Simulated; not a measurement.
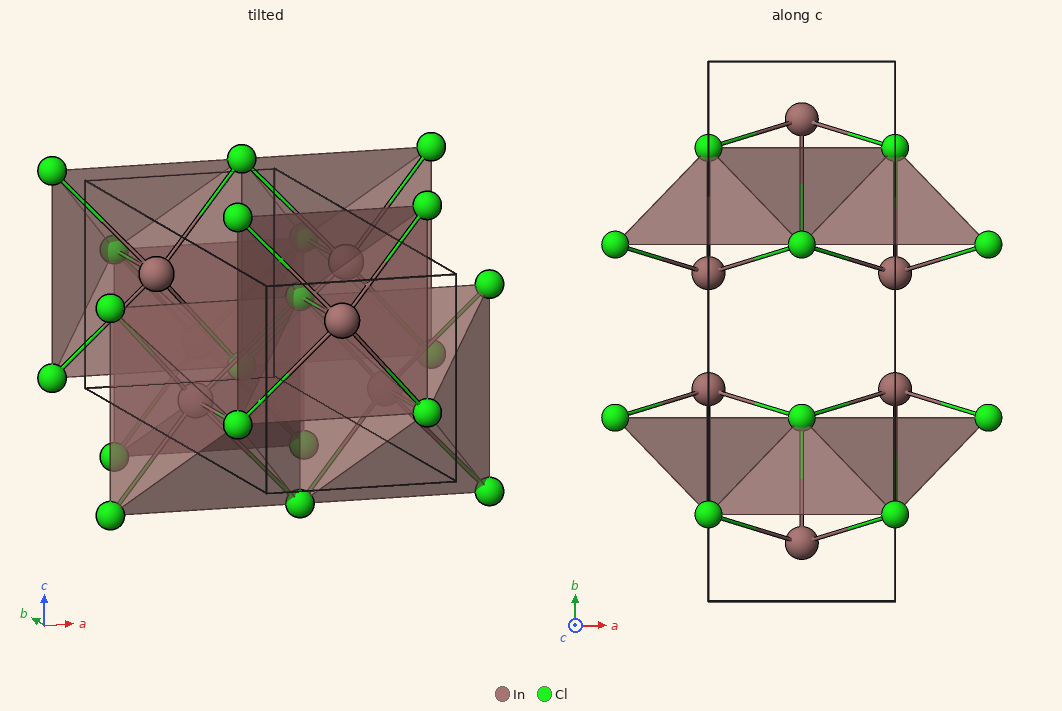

Drawn in the polyhedral manner and seen slightly off an axis and along the c axis. The parallelepiped is the conventional unit cell. Some neighbours outside the box are added.

InCl, space group Cmcm (No. 63), a = 4.190 Å, b = 12.117 Å, c = 4.432 Å, α = 90.00°, β = 90.00°, γ = 90.00°. The model was built from a structure listed in the Materials Project. Earlier steps of the study may have refined or changed the cell and positions. It was run through an electronic-structure code as a DFT input.

This one geometry was computed with an electronic-structure code (DFT, plane waves, PAW) at six levels of theory: PBE, r2SCAN, HSE06, PBE0, PBE with spin-orbit coupling and LDA.

Which level gives the highest pressure at this volume, and what does that say about its equilibrium volume?

Highest: PBE (2.0 GPa), HSE06 (1.7 GPa), PBE0 (1.6 GPa) and PBE with spin-orbit coupling (2.0 GPa), which points to the largest equilibrium volume. Lowest, with the smallest volume: LDA (-2.0 GPa). Levels within 0.5 GPa of each other can't be told apart.

How does the band gap change with the level of theory?

LDA: a gap of 0.97 eV, indirect; PBE with spin-orbit coupling: a gap of 1.01 eV, indirect; PBE: a gap of 1.03 eV, indirect; r2SCAN: a gap of 1.19 eV, indirect; HSE06: a gap of 1.43 eV, indirect; PBE0: a gap of 2.02 eV, indirect.

Collect the results in a table.

| level | cutoff (eV) | k-mesh of the run's cell | gap (eV) | pressure (GPa) |
| --- | --- | --- | --- | --- |
| PBE | 420 | 6×6×6 | 1.03 | 2.0 |
| r2SCAN | 500 | 6×6×6 | 1.19 | 0.9 |
| HSE06 | 420 | 4×4×4 | 1.43 | 1.7 |
| PBE0 | 420 | 4×4×4 | 2.02 | 1.6 |
| PBE with spin-orbit coupling | 420 | 6×6×6 | 1.01 | 2.0 |
| LDA | 420 | 6×6×6 | 0.97 | -2.0 |

Gaps are taken on the k-mesh, the band path or extra points of each run.

Timing: 6 timed runs behind this (inputs of 4 atoms) took 8.8 s to 4.1 min of wall time each (median 27 s), on 2 threads of Intel Xeon Platinum 8259CL (Skylake/Cascade Lake). Of these: LDA single point, 8.8 s; PBE band structure, 9.5 s; r2SCAN single point, 15 s; PBE0 single point, 3.7 min; HSE06 single point, 4.1 min. Launch command: `dft run input.yaml --threads 2 --pin off --max-ram 2211MiB --backend cpu --events-out ev --progress --plain --runs-dir out`. The times give a sense of scale, and aren't a controlled comparison. The hosts were shared with other jobs. The program was a development build.
